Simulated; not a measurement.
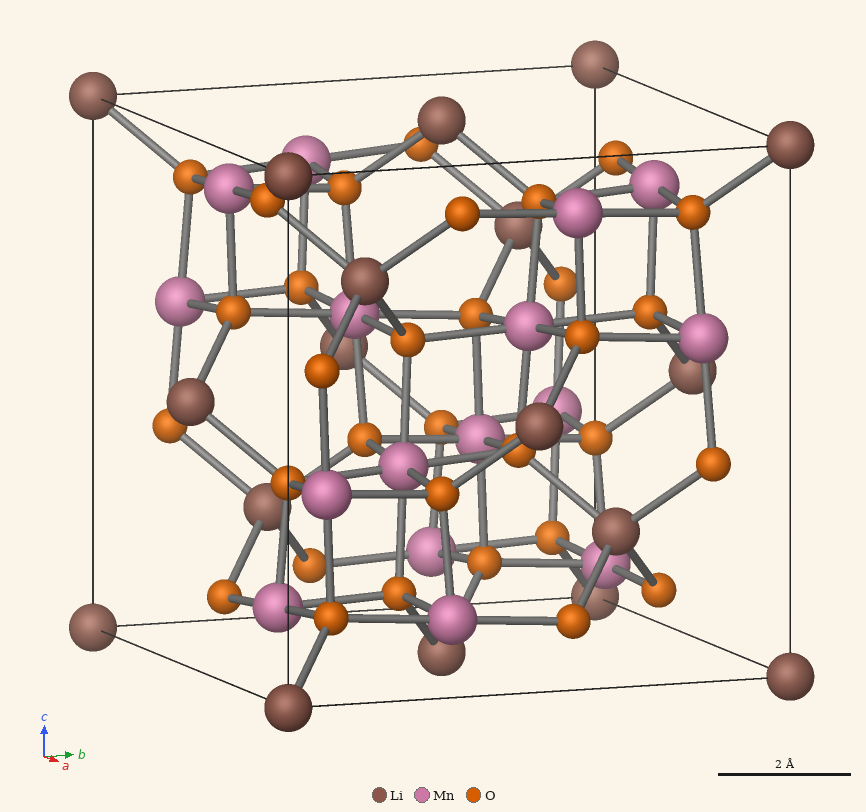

An orthographic ball-and-stick view of the structure, slightly off an axis. The conventional unit cell is drawn as a box. Cell: a = 8.18 Å, b = 8.18 Å, c = 8.18 Å, α = 90.00°, β = 90.00°, γ = 90.00°.

The structure is a structure as deposited in the Crystallography Open Database, scaled to 98.3 % of the listed volume; no relaxation was done. It was the input of a calculation with the program.

> Describe the arrangement of the atoms.

The solid is LiMn$_{2}$O$_{4}$. The symmetry is that of Fd-3m (No. 227), on a face-centred cubic lattice. Prototype: spinel. Content of the cell: 8 Li, 16 Mn, 32 O (Z = 8). Li bonds to four O in a tetrahedral arrangement at about 2.0 Å. Each Mn atom is coordinated by six O in a distorted octahedral arrangement at about 1.9 Å. The O atoms are each bonded to three Mn and one Li in a distorted tetrahedral arrangement (about 1.9 Å to Mn, 2.0 Å to Li). Some metal-metal contacts may not be counted. The bonds build a three-dimensional framework.

The calculation: DFT, PAW plane waves, PBE, with wavefunction cutoff 420 eV, k-points about 0.27 Å⁻¹ apart, Fermi-Dirac smearing of 0.092 eV, collinear spins.

> Which atoms carry magnetic moments in this run, and how do they order?

The state reached is ferromagnetic. Sizes: Mn 2.1 μB; net moment 10.0 μB in the run's cell of 14 atoms.

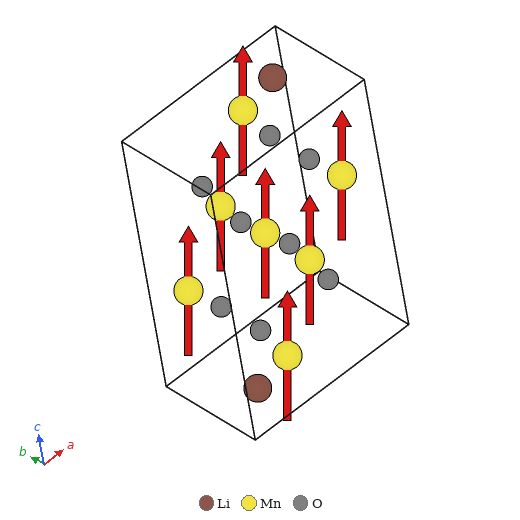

Site moments above 0.25 μB as arrows, small induced ones on non-metal atoms left out (red along the largest or up, blue against, purple across). The run's cell of 14 atoms is drawn, so axes and origin can differ from the first picture.

> Is the electronic structure metallic or gapped?

No gap: in this calculation bands cross the Fermi level.

> What charge does Bader's analysis assign to each element?

Li +0.89 e; Mn +1.73 e; O -1.09 e.

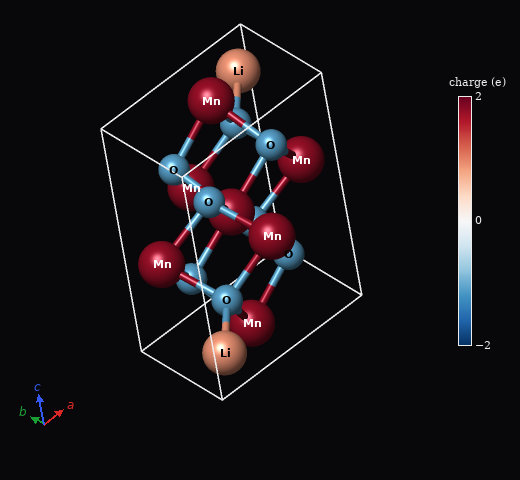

The atoms coloured by those charges. The run's cell of 14 atoms is drawn, so axes and origin can differ from the first picture.

> Are forces and stress small enough to call this relaxed?

No. The largest force is 0.45 eV/Å, on O. The pressure is 0.4 GPa, so the cell would expand.

The run behind this (14 atoms in its input) took 4.2 min (wall time) on 2 threads of Arm Neoverse V2. Launch command: `dft run input.yaml --threads 2 --pin off --max-ram 5120MiB --backend cpu --events-out ev --progress --plain --runs-dir out`. The host was shared with other jobs. The program was a development build.
